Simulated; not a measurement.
# Single-point calculation of LuSnPd

The run: single-point calculation of LuSnPd (P-62m, 9 atoms in the cell). Method and program: DFT PBE, scalar-relativistic, plane waves, PAW, no spin polarisation.

The structure derives from a Materials Project entry. Figures and captions count atoms from 1; the log counts them from 0 in places.

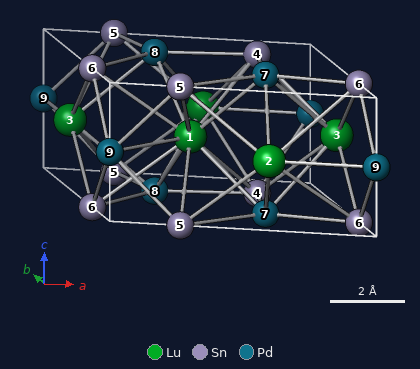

**Figure 1.** The structure (ball-and-stick view of the cell of the calculation, seen slightly off an axis; atoms are numbered from 1 in the order of the input).

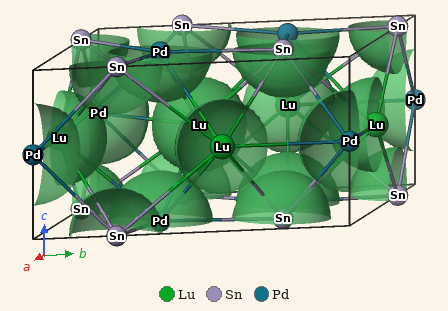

**Figure 2.** Isosurface of the valence pseudo-density at 0.4 e/Å³ (green), seen slightly off an axis. Sticks mark near contacts. The outline is the cell set on symmetry axes. At this value the density breaks into separate islands; it holds about 85 % of the electrons treated as valence (semicore included). It is pinched off along the Sn–Pd (2.76 Å), Lu–Pd (2.98 Å), Lu–Sn (3.15 Å) and Lu–Sn (3.27 Å) contacts. On the grid the lowest density along these lines, outside the cores, is 0.33 e/Å³ (Sn–Pd, 2.76 Å), 0.21 e/Å³ (Lu–Pd, 2.98 Å), 0.16 e/Å³ (Lu–Sn, 3.15 Å) and 0.15 e/Å³ (Lu–Sn, 3.27 Å). The fields are those of the smooth PAW valence density.

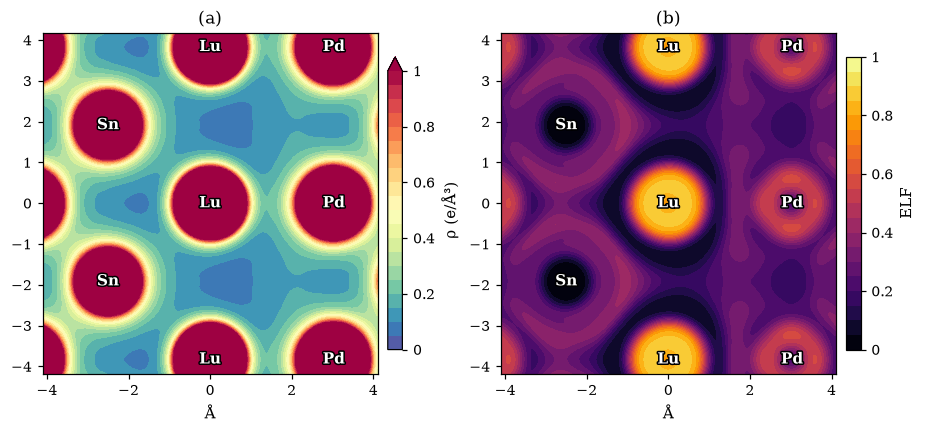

**Figure 3.** (a) valence pseudo-density; (b) electron localisation function on the (010) plane of the conventional cell. Atoms in the plane: Lu, Sn and Pd. Away from the nuclei the density in this plane falls to 0.08 e/Å³ at its lowest. The strong features right at Lu and Pd lie inside the PAW spheres (semicore, d or f shells) and say nothing about bonding.

These pictures come from the run below.

Input file
```yaml
crystal:
  lattice:
    - [7.5069697632, 0.0, 0.0]
    - [-3.7534848816, 6.5012265203, 0.0]
    - [0.0, 0.0, 3.82858584]
  atoms:
    - { symbol: Lu, position: [0.40176317, 0.40176317, 0.5] }
    - { symbol: Lu, position: [0.59823683, 0.0, 0.5] }
    - { symbol: Lu, position: [0.0, 0.59823683, 0.5] }
    - { symbol: Sn, position: [0.73538713, 0.73538713, 0.0] }
    - { symbol: Sn, position: [0.26461287, 0.0, 0.0] }
    - { symbol: Sn, position: [0.0, 0.26461287, 0.0] }
    - { symbol: Pd, position: [0.66666667, 0.33333333, 0.0] }
    - { symbol: Pd, position: [0.33333333, 0.66666667, 0.0] }
    - { symbol: Pd, position: [0.0, 0.0, 0.5] }
basis:
  ecutwfc: 420
  fft_grid_basis: typed
kpoints:
  mp_grid: { grid: [6, 6, 10] }
hamiltonian:
  xc: pbe
  pseudopotentials: { kind: paw }
scf:
  occupations: { method: gaussian, width: 0.05 }
output:
  forces: true
  stress: true
  eigenvalues: true
  bader: true
  write_density: true
  volumetric_format: npy
  elf: true
```

Launch command:
```bash
dft run input.yaml --threads 2 --pin off --max-ram 4096MiB --backend cpu --events-out ev --progress --plain --runs-dir out
```

The program's output
```
Engine: dft, aarch64-unknown-linux-gnu
Pseudopotentials: kind: paw
Pseudopotential: Lu, paw, valence charge 25, recommended cutoff 420 eV (normal), Lu.paw
Pseudopotential: Sn, paw, valence charge 14, recommended cutoff 420 eV (normal), Sn.paw
Pseudopotential: Pd, paw, valence charge 18, recommended cutoff 420 eV (normal), Pd.paw
Functional definition: PBE
  parameter kappa = 0.804
  parameter beta = 0.06672455060314922
  exchange = pbe_x(kappa = kappa, mu = beta*pi^2/3)
  correlation = pbe_c(beta = beta)
Crystal: 9 atoms, lattice volume = 186.852 Å³
Basis set: ecut = 420 eV, 3649 PW (Γ), exchange–correlation on 108×108×54 points (8 copies of the dense FFT grid, shifted against one another)
Bands: 103, of which v1, the nominal top of the filled ones, is band 86 counted from 1 (85 counted from 0)
Symmetry: 12 space group operations
Space group: P-62m (ITA 189), of the structure as read, at distance tolerance 5.7e-5 Å
k-points: 42 of 360 (time reversal used)
Non-local potential: Lu, projectors of the file, l = 0: 3, l = 1: 2, l = 2: 2, l = 3: 3
Non-local potential: Sn, projectors of the file, l = 0: 2, l = 1: 2, l = 2: 2, l = 3: 2
Non-local potential: Pd, projectors of the file, l = 0: 2, l = 1: 2, l = 2: 2, l = 3: 1
PAW form: soft (Blöchl's): semilocal exchange-correlation on the pseudo side does not see the compensation charge
PAW one-centre angular grid: Lu, 590 points (default); XC on 64 Gauss nodes
PAW one-centre angular grid: Sn, 590 points (default); XC on 64 Gauss nodes
PAW one-centre angular grid: Pd, 590 points (default); XC on 64 Gauss nodes
Initial density: superposition of atomic densities (neutral atoms: chi_scale 0, normalization atom), corrected by the library's trained network
Initial wavefunctions: pseudopotential atomic-orbital guess
Functional: x = pbe(κ = 0.804, μ = 0.2195149727645171), c = pbe(β = 0.06672455060314922)
SCF iter   1: F=—  HF=-83196.290610 eV  |F-HF|=—  |Δ(HF+E_count)|=         —  Δρ=2.81e-3  dr2=2.68e-2  ethr=1.77e-3  ⟨swp⟩=6.2  Hψ=18329  notcnv=0  defer=99
preconditioner: auto → Kerker (q_TF=auto, 2.688 Å⁻¹)  [metal: Δε(μ)=0.013 eV  Ē_g=14.030 eV  σ=0.050 eV  W_gap=0.15  n_scr=68 (ndim 8)  ℏωp=32.3 eV  f_vac=0.000  D(μ)=2.79/eV (n_scr^D=8)]
SCF iter   2: F=—  HF=-83196.279293 eV  |F-HF|=—  |Δ(HF+E_count)|=   1.13e-2  Δρ=1.86e-3  dr2=1.47e-2  ethr=1.57e-5  ⟨swp⟩=2.6  Hψ=10586  notcnv=0  defer=242
SCF iter   3: F=—  HF=-83196.276361 eV  |F-HF|=—  |Δ(HF+E_count)|=   2.93e-3  Δρ=4.81e-4  dr2=7.13e-4  ethr=8.58e-6  ⟨swp⟩=2.0  Hψ=6299  notcnv=0  defer=242
SCF iter   4: F=—  HF=-83196.276207 eV  |F-HF|=—  |Δ(HF+E_count)|=   1.53e-4  Δρ=3.01e-4  dr2=1.27e-4  ethr=4.17e-7  ⟨swp⟩=2.0  Hψ=7533  notcnv=0  defer=242
SCF iter   5: F=—  HF=-83196.276242 eV  |F-HF|=—  |Δ(HF+E_count)|=   3.44e-5  Δρ=1.75e-4  dr2=4.23e-5  ethr=7.44e-8  ⟨swp⟩=3.0  Hψ=8276  notcnv=0  defer=242
SCF iter   6: F=—  HF=-83196.276277 eV  |F-HF|=—  |Δ(HF+E_count)|=   3.49e-5  Δρ=6.10e-5  dr2=1.01e-5  ethr=2.47e-8  ⟨swp⟩=3.0  Hψ=9868  notcnv=0  defer=242
SCF iter   7: F=—  HF=-83196.276280 eV  |F-HF|=—  |Δ(HF+E_count)|=   3.32e-6  Δρ=2.78e-5  dr2=2.11e-6  ethr=5.92e-9  ⟨swp⟩=2.0  Hψ=7154  notcnv=0  defer=242
SCF iter   8: F=—  HF=-83196.276280 eV  |F-HF|=—  |Δ(HF+E_count)|=   3.71e-7  Δρ=5.13e-6  dr2=1.06e-7  ethr=1.24e-9  ⟨swp⟩=2.0  Hψ=7135  notcnv=0  defer=242
SCF iter   9: F=-83196.276280 eV  HF=-83196.276280 eV  |F-HF|=4.54e-9  |Δ(HF+E_count)|=   2.41e-8  Δρ=2.64e-6  dr2=9.07e-9  ethr=5.85e-11  ⟨swp⟩=13.3  Hψ=30133  notcnv=0
SCF 1 converged in 9 iterations: F = -83196.276280 eV  dr2 = 9.07e-9
  greatest PAW one-centre occupation: 0.999 electrons in one spin orbital (limit 2), on the Pd atom at site 8 (counted from 0), in its partial waves of l = 0
SCF converged after 9 iterations
Free energy (F): -83196.276280 eV
Harris-Foulkes:  -83196.276280 eV  (|F-HF|=4.54e-9)
Internal energy: -83196.272623 eV  (E = F + TS)
E sigma→0 (E₀):  -83196.274451 eV
Entropy (-TS):   -0.003657 eV (-0.406 meV/atom)
Fermi energy:    16.406714 eV
--- Per-component energies (eV) ---
  E_band       = -482.348581
  E_kinetic    = 3368.934581
  E_local      = -27644.670494  (includes V_loc(G=0)·N_el)
  E_nonlocal   = 2279.717777
  E_hartree    = 12114.646021
  E_xc         = -2313.804322
  E_vxc        = -1706.459092  (∫ρ·V_xc dr)
  E_paw        = -45789.799962  (= ΣΔE_a)
  E_vpaw       = -1009.167780  (= ΣTr[D̂ρ^β])
  E_aug_tail   = 0.000711  (compensation charges beyond the density's cutoff)
  E_ewald      = -25211.296934
  E_smearing   = -0.003657  (= −TS)
  E_closure    = -0.000000  (closes the sum)
  Σ components = -83196.276280   (vs F -83196.276280, Δ=0.00e0)
--- Forces (eV/Å), atoms counted from 1 ---
  atom   1  Lu    -0.00563320    -0.00975698     0.00000000
  atom   2  Lu     0.01126639     0.00000000    -0.00000000
  atom   3  Lu    -0.00563320     0.00975698    -0.00000000
  atom   4  Sn     0.03269928     0.05663682     0.00000000
  atom   5  Sn    -0.06539857    -0.00000000    -0.00000000
  atom   6  Sn     0.03269928    -0.05663682    -0.00000000
  atom   7  Pd     0.00000000     0.00000000     0.00000000
  atom   8  Pd     0.00000000    -0.00000000     0.00000000
  atom   9  Pd    -0.00000000     0.00000000     0.00000000
  max |Σ_I F_I| component: 4.16e-17 eV/Å
--- Stress (GPa, compression-positive) ---
        2.696407      -0.000000       0.000000
        0.000000       2.696407       0.000000
        0.000000       0.000000       2.322871
  P = ⅓ Tr σ = 2.5719 GPa (25.719 kbar)
--- Band table (eV; the first three rows and the last of 42) ---
  k-point 0: bands = ["-68.7020", "-68.4412", "-68.4412", "-39.9574", "-39.9558", "-39.9558", "-34.4776", "-34.4191", "-34.4191", "-34.1852", "-34.1852", "-34.1847", "-34.1847", "-34.1403", "-34.1401", "-10.7159", "-10.7159", "-10.6923", "-10.6484", "-10.6251", "-10.6220", "-10.6220", "-10.5748", "-10.5748", "-4.8917", "-4.8767", "-4.8625", "-4.8625", "-4.8609", "-4.8609", "-4.8242", "-4.8172", "-4.8172", "-4.8064", "-4.8064", "-4.8017", "-4.8017", "-4.7986", "-4.7769", "6.2679", "8.5710", "8.5710", "10.7562", "11.2445", "11.2535", "11.2535", "11.2645", "11.2645", "11.2706", "11.2758", "11.2758", "11.2783", "11.2859", "11.2859", "11.2919", "11.2961", "11.2961", "11.3025", "11.3033", "11.3034", "11.3034", "11.3061", "11.3061", "11.3081", "11.6916", "11.6916", "12.3614", "12.4643", "12.4643", "12.4774", "12.4774", "12.7809", "12.8898", "13.0749", "13.0749", "13.1619", "13.3887", "13.3887", "13.3903", "13.3903", "13.5981", "13.5981", "16.7147", "16.7147", "17.1740", "17.1897", "18.0945", "18.1689", "18.1689", "18.3154", "18.3154", "18.4231", "18.7575", "19.1322", "20.3342", "20.3342", "20.5305", "20.5305", "20.6740", "21.2605", "21.2605", "22.4558", "22.4558"]
  k-point 1: bands = ["-68.7020", "-68.4412", "-68.4412", "-39.9572", "-39.9555", "-39.9555", "-34.4780", "-34.4191", "-34.4191", "-34.1852", "-34.1852", "-34.1847", "-34.1847", "-34.1406", "-34.1405", "-10.7150", "-10.7150", "-10.6914", "-10.6468", "-10.6356", "-10.6312", "-10.6312", "-10.5742", "-10.5742", "-4.8890", "-4.8783", "-4.8633", "-4.8633", "-4.8586", "-4.8586", "-4.8222", "-4.8150", "-4.8150", "-4.8083", "-4.8083", "-4.8005", "-4.8005", "-4.7993", "-4.7769", "6.3811", "8.6069", "8.6069", "10.8562", "11.2497", "11.2540", "11.2540", "11.2665", "11.2665", "11.2730", "11.2758", "11.2768", "11.2768", "11.2823", "11.2823", "11.2936", "11.2936", "11.2959", "11.3002", "11.3018", "11.3018", "11.3051", "11.3105", "11.3105", "11.3134", "11.6931", "11.6931", "12.4026", "12.4690", "12.4690", "12.5358", "12.5358", "12.8725", "12.8837", "13.0532", "13.0532", "13.1075", "13.2960", "13.2960", "13.4899", "13.4899", "13.6313", "13.6313", "16.2345", "16.7548", "16.7548", "17.4956", "17.8988", "17.8988", "17.9888", "18.2561", "18.2561", "18.2936", "18.8805", "19.1726", "19.9425", "19.9425", "20.6788", "20.6788", "21.2083", "21.2786", "21.2786", "22.7258", "22.7258"]
  k-point 2: bands = ["-68.7020", "-68.4412", "-68.4412", "-39.9567", "-39.9549", "-39.9549", "-34.4791", "-34.4190", "-34.4190", "-34.1851", "-34.1851", "-34.1848", "-34.1848", "-34.1415", "-34.1413", "-10.7125", "-10.7125", "-10.6889", "-10.6628", "-10.6550", "-10.6550", "-10.6425", "-10.5728", "-10.5728", "-4.8865", "-4.8778", "-4.8652", "-4.8652", "-4.8538", "-4.8538", "-4.8166", "-4.8119", "-4.8119", "-4.8086", "-4.8086", "-4.8014", "-4.7983", "-4.7983", "-4.7767", "6.7102", "8.7042", "8.7042", "11.1020", "11.2555", "11.2555", "11.2640", "11.2658", "11.2658", "11.2710", "11.2782", "11.2782", "11.2786", "11.2809", "11.2809", "11.2923", "11.2923", "11.2945", "11.2970", "11.3017", "11.3017", "11.3070", "11.3134", "11.3134", "11.3735", "11.6966", "11.6966", "12.3868", "12.4718", "12.4718", "12.6940", "12.6940", "12.9346", "12.9637", "13.0008", "13.0008", "13.1399", "13.1600", "13.1600", "13.6388", "13.6388", "13.7470", "13.7470", "15.0074", "16.5421", "16.5421", "17.3957", "17.5372", "17.5372", "17.7114", "18.1778", "18.4094", "18.4094", "19.1897", "19.2672", "19.2672", "19.3044", "20.7020", "20.7020", "21.2351", "21.2351", "21.8249", "22.5044", "22.5329"]
  k-point 41: bands = ["-68.7019", "-68.4411", "-68.4411", "-39.9544", "-39.9544", "-39.9531", "-34.4818", "-34.4188", "-34.4188", "-34.1853", "-34.1850", "-34.1850", "-34.1846", "-34.1436", "-34.1436", "-10.7242", "-10.7242", "-10.7182", "-10.7035", "-10.6955", "-10.6955", "-10.5979", "-10.5979", "-10.5738", "-4.9014", "-4.8650", "-4.8650", "-4.8636", "-4.8495", "-4.8495", "-4.8193", "-4.8193", "-4.8099", "-4.8007", "-4.8007", "-4.7942", "-4.7832", "-4.7832", "-4.7715", "8.2079", "8.9052", "8.9052", "11.1585", "11.2555", "11.2609", "11.2625", "11.2625", "11.2682", "11.2682", "11.2781", "11.2781", "11.2893", "11.2893", "11.2921", "11.2946", "11.2962", "11.2994", "11.2994", "11.3011", "11.3011", "11.3142", "11.3169", "11.3169", "11.3802", "11.7626", "11.7626", "11.8455", "11.8455", "12.4914", "12.8053", "12.8053", "12.9160", "12.9742", "13.0317", "13.0499", "13.0499", "13.6997", "13.8444", "13.8444", "13.9751", "13.9751", "14.5859", "14.5859", "14.7912", "15.9318", "15.9318", "16.0410", "17.1616", "17.1616", "17.5914", "18.5215", "18.7815", "18.7815", "19.4036", "19.4036", "19.8205", "21.3060", "21.3060", "21.4023", "21.4080", "21.4080", "21.7472", "22.0519"]
--- Bader charges: 9 sites ---
  site symbol  charge [e]  shift [e]
     0     Lu      1.5463     0.0000
     1     Lu      1.5463     0.0000
     2     Lu      1.5463     0.0000
     3     Sn     -0.2341     0.0000
     4     Sn     -0.2341     0.0000
     5     Sn     -0.2341     0.0000
     6     Pd     -1.4151     0.0000
     7     Pd     -1.4151     0.0000
     8     Pd     -1.1064     0.0001
  estimated error of the sums over rays = 6.8e-4 e
```

Key numbers

```csv
quantity,value
outcome,converged
space group (tolerance 0.01 Å),P-62m (189)
electrons treated,171
free energy,−83196.2763 eV
Fermi energy,16.407 eV
gap on the k-point mesh,none (metallic)
pressure,2.57 GPa
largest force (length of the vector),0.065 eV/Å
hardware,"2 threads of Arm Neoverse N1, 98 GiB of memory available, shared host"
wall time,2.8 min (CPU time 5.5 min)
peak memory,0.88 GiB
```
